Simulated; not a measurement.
The calculation's input:

```
crystal:
  lattice:
    - [0.0, 2.54072764449, 2.54072764449]
    - [2.54072764449, 0.0, 2.54072764449]
    - [2.54072764449, 2.54072764449, 0.0]
  atoms:
    - { symbol: Be, position: [0.0, 0.0, 0.0] }
    - { symbol: Se, position: [0.75, 0.75, 0.75] }
kpoints:
  mp_grid: { grid: [8, 8, 8] }
scf:
  occupations: { method: fixed }
hamiltonian:
  xc: lda
  pseudopotentials: { kind: paw }
relax:
  f_tol: 0.002
  max_steps: 80
  cell: { p_target: 15 }
output:
  forces: true
  stress: true
  write_density: true
  write_potential: true
  elf: true
  volumetric_format: npy
```

Command:

```sh
dft run input.yaml --threads 1 --pin off --max-ram 3072MiB --backend cpu --events-out ev --progress --plain --runs-dir out
```

Below, planes, directions and counts refer to the conventional cell (a = 4.85 Å, b = 4.85 Å, c = 4.85 Å, α = 90.00°, β = 90.00°, γ = 90.00°).

The fields are those of the run's last geometry, not of the input's.

Space group F-43m; computed pressure about 15 GPa in this cell.

Computed with an electronic-structure code, DFT, LDA, PAW with the program's default frozen-core files, scalar-relativistic; relaxation of cell and atoms.

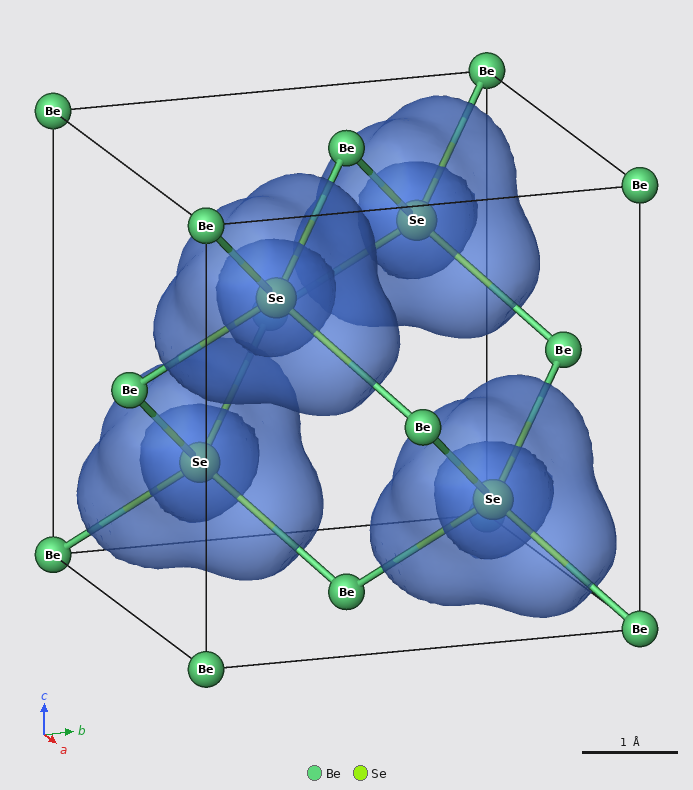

BeSe. Isosurface of the ELF at 0.7 (blue), seen slightly off an axis. Only the valence region is drawn (cores and ρ < 0.01 e/Å³ removed). Sticks mark near contacts.

**Describe the localisation domains.**

The ELF exceeds this value in four regions wrapped around Se (the valence shell of each), counted in one cell of 8 atoms. Any copies at cell faces, edges or corners count once.

Values along some short contacts:
Be–Se (2.10 Å): the ELF peaks at about 0.90 between the atoms, as expected for a shared but strongly polarised pair.

The LDA relaxation behind this (2 atoms in its input) took 5.7 s of wall time on one thread of Arm Neoverse V1, with a peak memory of 0.28 GiB. The host was shared, so the time is rough. The program was a development build.
